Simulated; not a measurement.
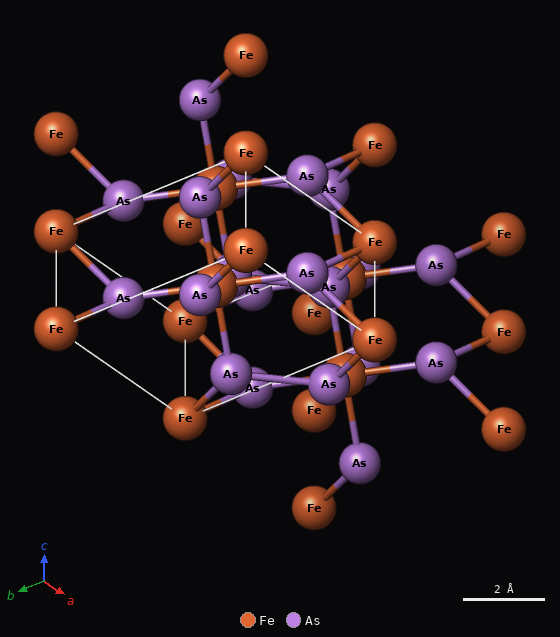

The starting point is solid FeAs₂ (built on the FeAs2-type type). A ball-and-stick model of the cell of the calculation, repeated 2 × 1 × 2 with one cell outlined, seen from a free direction.

Method: DFT r2SCAN, scalar-relativistic, plane waves, PAW. Settings: plane-wave cutoff 500 eV; k-point mesh 6 × 6 × 10; occupations gaussian; smearing width 0.05 eV; collinear spin.

The variant: The volume is changed by −4.0 %. The cell's shape and the atoms are relaxed at that volume.

Q: Predict the response.

A: The volume changes by −4.0 %, with a 5.251 → 5.199 Å (−1.0 %), b 5.967 → 5.890 Å (−1.3 %), c 2.874 → 2.823 Å (−1.8 %). The largest moves relative to the cell, 0.005 Å, are those of As atoms. Fe stays in place. Some distances before and after: As–Fe 2.362 → 2.327 to 2.335 Å, As–As 2.488 → 2.459 Å. The space group stays Pnnm (No. 58). Energy change: +11.6 meV per atom. The pressure goes from −0.1 to 6.5 GPa.

The changed structure in the same view:

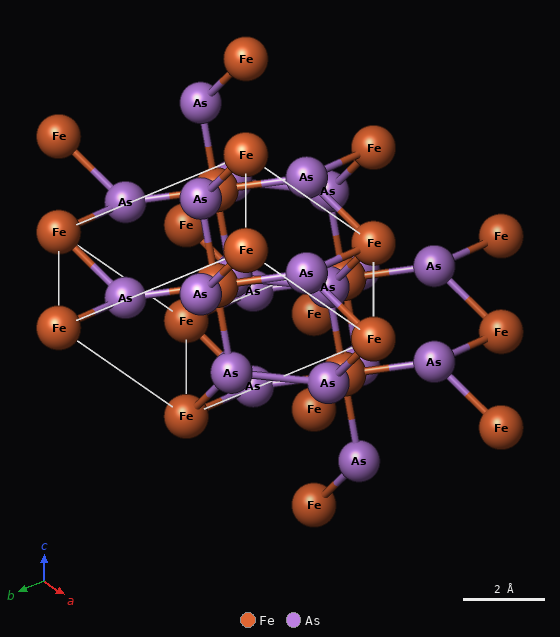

Timing: two timed runs behind this (r2SCAN fixed-volume relaxation; inputs of 6 atoms) needed 3.4 min of wall time each, on 4 threads of Arm Neoverse V1. The hosts were shared, so the times are rough. The program was a development build.
